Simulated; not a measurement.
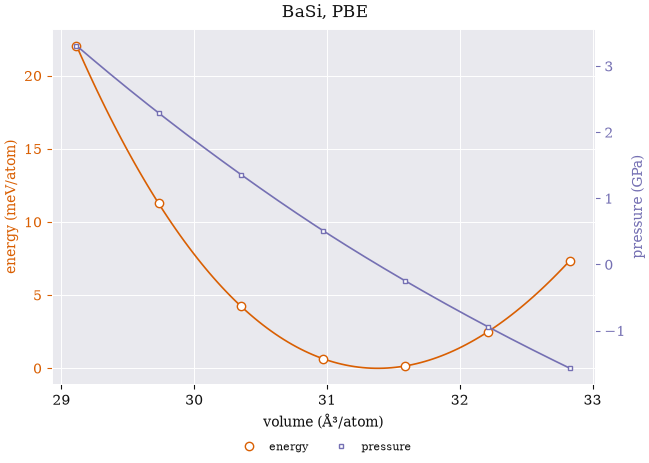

The picture above shows the energy and pressure against volume for BaSi, space group Cmcm (No. 63).

Starting cell:
```cif
data_structure
_symmetry_space_group_name_H-M 'P 1'
_symmetry_Int_Tables_number 1
_cell_length_a 6.4727
_cell_length_b 6.4727
_cell_length_c 4.1310
_cell_angle_alpha 90.000
_cell_angle_beta 90.000
_cell_angle_gamma 134.290
_cell_volume 123.89
loop_
_atom_site_label
_atom_site_type_symbol
_atom_site_fract_x
_atom_site_fract_y
_atom_site_fract_z
_atom_site_occupancy
Ba1 Ba 0.14000 0.86000 0.25000 1
Ba2 Ba 0.86000 0.14000 0.75000 1
Si1 Si 0.43800 0.56200 0.25000 1
Si2 Si 0.56200 0.43800 0.75000 1
```

Method: plane-wave DFT, no spin polarisation; energies at scaled volumes of the given cell, shape and fractions fixed, counted from the fit's minimum, third-order Birch-Murnaghan fit. Level: PBE.

k mesh 6×6×7; occupations Fermi–Dirac; smearing width 0.05 eV; potentials built-in PAW; wave cutoff 420 eV; density cutoff 1680 eV.

**How stiff is the solid, and where is its volume at rest?**

A third-order Birch–Murnaghan fit gives V0 = 31.38 Å³/atom, B0 = 38.1 GPa and B′ = 4.0.

**Read off the course of the pressure.**

It falls from 3.31 GPa at volume 29.11 Å³/atom to −1.57 GPa at 32.83 Å³/atom, and changes sign near 31.39 Å³/atom.

Caveats: shape and atomic fractions are frozen while scaling, which makes layered, chain and framework solids too stiff.

The computed values:

```json
{"volume (Å³/atom)": "29.11", "energy (meV/atom)": "22.04", "pressure (GPa)": "3.31"}
{"volume (Å³/atom)": "29.73", "energy (meV/atom)": "11.26", "pressure (GPa)": "2.29"}
{"volume (Å³/atom)": "30.35", "energy (meV/atom)": "4.24", "pressure (GPa)": "1.36"}
{"volume (Å³/atom)": "30.97", "energy (meV/atom)": "0.65", "pressure (GPa)": "0.51"}
{"volume (Å³/atom)": "31.59", "energy (meV/atom)": "0.16", "pressure (GPa)": "-0.25"}
{"volume (Å³/atom)": "32.21", "energy (meV/atom)": "2.49", "pressure (GPa)": "-0.94"}
{"volume (Å³/atom)": "32.83", "energy (meV/atom)": "7.36", "pressure (GPa)": "-1.57"}
```

Run time: the PBE equation of state behind this (4 atoms in its input) took 25 s on 2 threads of Arm Neoverse V2. The host was shared, so the time is rough. The program was a development build.
